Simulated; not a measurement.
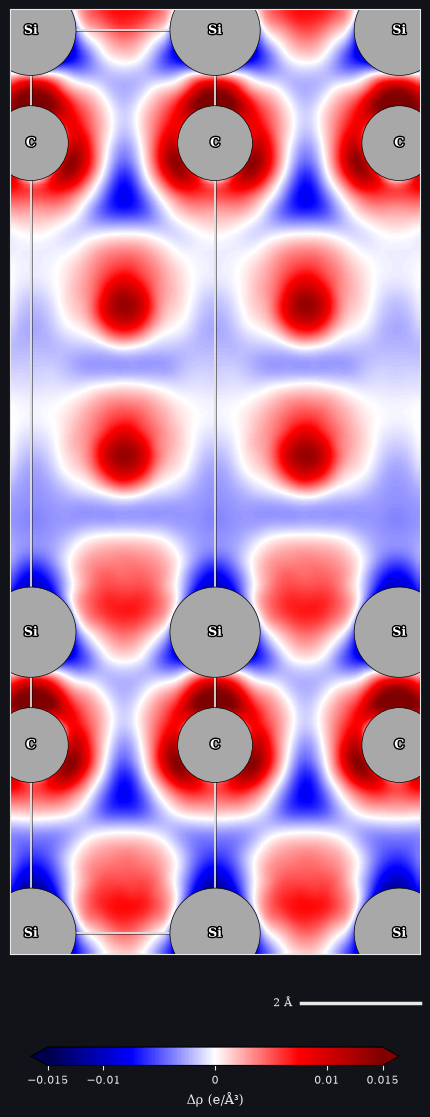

SiC. Difference of the valence pseudo-densities of two functionals at the same geometry, on the (100) plane of the calculation cell: r2SCAN less PBE.

Both computed with an electronic-structure code (plane waves, PAW), on the same k-point mesh. Grey discs cover the atomic cores.

Question: What does the difference map show?

Answer: Against PBE, r2SCAN gives more density around C (+0.011 e/Å³ on average at 0.8 Å from the nucleus) and a change of +0.013 e/Å³ at the midpoint of Si–C.

Of two timed runs behind this (inputs of 12 atoms), the shorter took 7.8 s of wall time and the longer 19 s, on 2 threads of Arm Neoverse V1. The hosts were shared, so the times are rough. The program was a development build.
